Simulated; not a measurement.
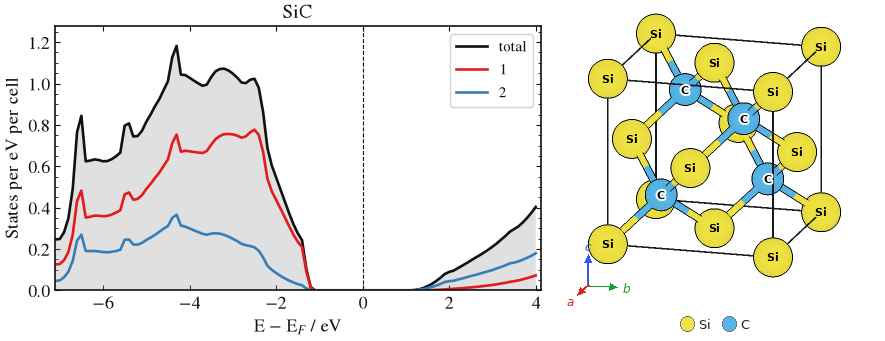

Density of states, beside the structure. Energies are counted from the Fermi level. The partial curves are projected on Löwdin-orthogonalised atomic shells.

The material is SiC, space group F-43m, 2 atoms in the cell; a = 3.10 Å, b = 3.10 Å, c = 3.10 Å, α = 60.00°, β = 60.00°, γ = 60.00°.

Level of theory: DFT HSE06, scalar-relativistic, plane waves, PAW, no spin polarisation, 8×8×8 k mesh, Gaussian smearing of 0.02 eV.

Assign each number in the legend. The candidates: C 2p, Si 3p.

1 is C 2p; 2 is Si 3p.

Metal or insulator, going by the density of states?

There is a gap; over the k points computed it is 2.24 eV.

The HSE06 single point behind this (2 atoms in its input) took 65 s of wall time on 2 threads of Arm Neoverse V2, with a peak memory of 1.1 GiB. The host was shared, and the program was a development build.
